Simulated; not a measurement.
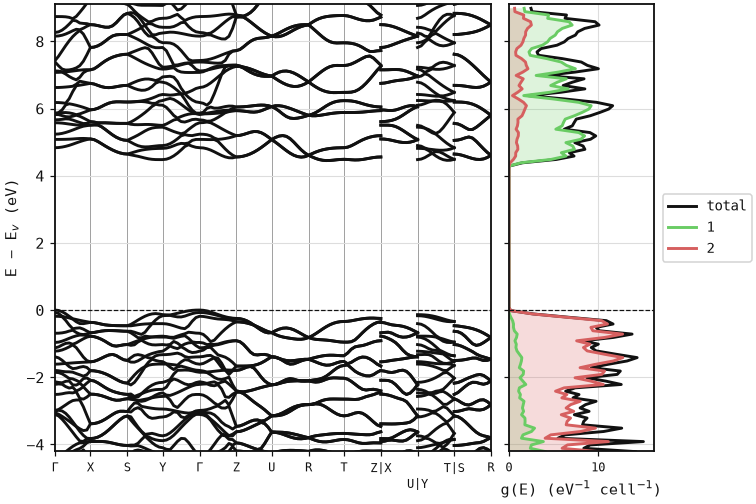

Band structure and density of states. Energies are counted from the top of the valence band. The partial curves are projected on Löwdin-orthogonalised atomic shells.

Structure: HfO₂, space group Pca2_1 (No. 29), 12 atoms in the cell.

Computed with an electronic-structure code: DFT PBE, scalar-relativistic, plane waves, PAW, no spin polarisation, 4×6×6 k mesh, 420 eV cutoff, Gaussian smearing of 0.02 eV.

Q: Assign each number in the legend. The candidates: Hf, O.

A: 1 is Hf; 2 is O.

Q: Read off the fundamental gap and say whether it is direct.

A: The bands leave a gap. The gap along this path is 4.45 eV and indirect, from the valence-band top at Γ to the conduction-band bottom between R and T; the smallest direct gap is 4.58 eV, between S and Y. Points of the k mesh off the path narrow it to 4.37 eV.

Spin-orbit coupling is left out, which matters for Hf.

Timing: a run of the PBE single point behind this (12 atoms in its input) needed 81 s of wall time on 4 threads of Intel Xeon at 2.7 GHz, with a peak memory of 1.5 GiB. The host was shared, so the time is rough. The program was a development build.
